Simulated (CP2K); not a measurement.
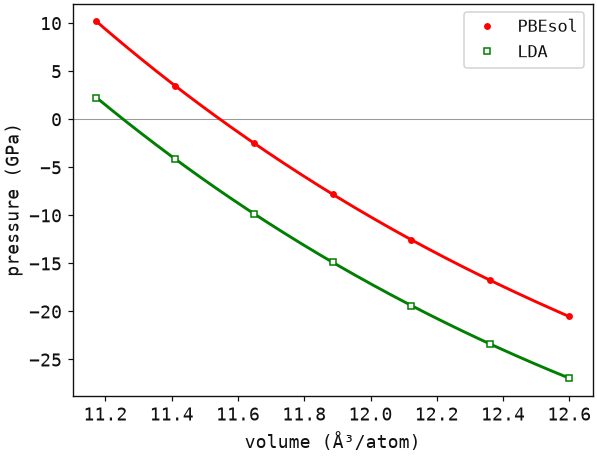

Computed with CP2K 2026.2: DFT in Gaussian orbitals with a plane-wave density, no spin polarisation; energies at scaled volumes of the given cell, shape and fractions fixed, counted from the fit's minimum, third-order Birch-Murnaghan fit. All runs: no spin polarisation.

k mesh 10×10×10; occupations Fermi–Dirac; density cutoff 6123 eV.

Pressure against volume, with one curve for each functional, for RuN (space group F-43m).

Settings that differ: PBEsol: potentials GTH-PBE-with-UZH-TZVP-basis, smearing width 0.1 eV; LDA: potentials GTH-PADE-with-UZH-TZVP-basis, smearing width 0.01 eV.

The fitted equilibrium volumes, smallest first, are LDA 11.254, PBEsol 11.545 Å³/atom. The fitted bulk moduli, smallest first, are PBEsol 287.4, LDA 308.7 GPa. For PBEsol, the pressure falls from 10.17 GPa at volume 11.17 Å³/atom to −20.52 GPa at 12.60 Å³/atom, and changes sign near 11.55 Å³/atom. For LDA, the pressure falls from 2.25 GPa at volume 11.17 Å³/atom to −26.93 GPa at 12.60 Å³/atom, and changes sign near 11.26 Å³/atom.

Wall time of the runs with 2 atoms in the input: PBEsol equation of state, 10 min on one thread of Intel Xeon Platinum 8259CL (Skylake/Cascade Lake); LDA equation of state, 23 min on one thread of AMD EPYC 7R43 (Zen 3). Each time covers all that its run computed. The hosts were shared with other jobs.
